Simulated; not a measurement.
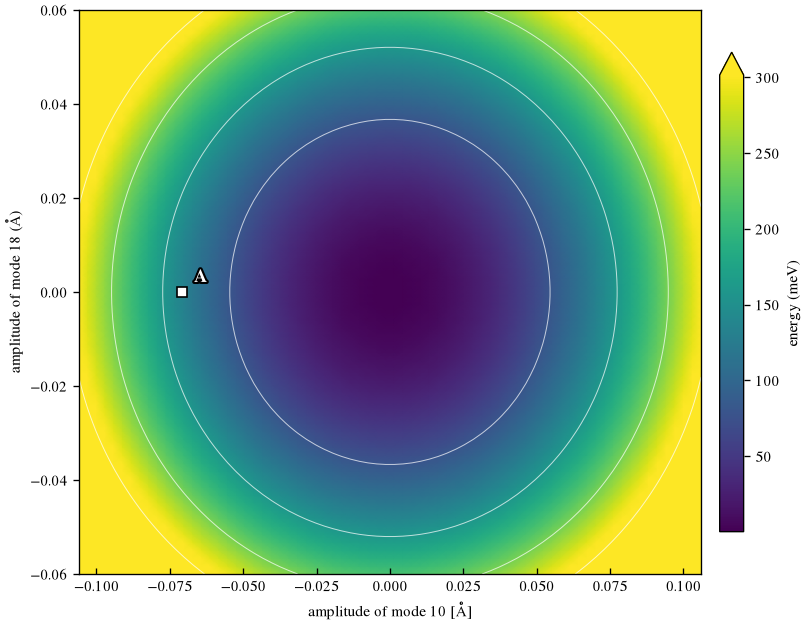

SiC (P6_3mc, No. 186; 8 atoms in the cell). 
- The energy is mapped over two normal modes frozen in (zone-centre modes of the 8-atom cell of this scan).
- First axis: amplitude of mode 10 (400 cm⁻¹), largest displacement. Second axis: amplitude of mode 18 (789 cm⁻¹), largest displacement.
- Nothing is relaxed (the cell and all other modes fixed).
- The scan uses a 7 × 7 grid; 16 points were computed and 33 follow by symmetry.
- Points are written as (first, second).
- Energies are in meV per cell, from the lowest grid point.
- Level of theory: DFT LDA, scalar-relativistic, plane waves, PAW. Settings: cutoff 520 eV, k-mesh 12×12×4 in the order of the run's cell vectors, gaussian smearing 0.05 eV, no spin polarisation.

In the figure: a smooth colour map with a few white contour lines, one colour for all values above the top of the scale, the point A. Between grid points the surface is interpolated.

Is A at rest? If not, where is it pushed?

Answer. A, at (−0.071 Å, 0.00 Å), is not a stationary point. The computed force is 3800 meV for each Å towards larger values of the first coordinate and nearly zero along the second coordinate.

PAW datasets: the set soft_1.

Run time: the run behind this (8 atoms in its input) took 14 min of wall time on 2 threads of Arm Neoverse N1. Launch command: `dft run input.yaml --threads 2 --pin off --max-ram 4096MiB --backend cpu --events-out ev --progress --plain --runs-dir out`. The host was shared with other jobs. The program was a development build.
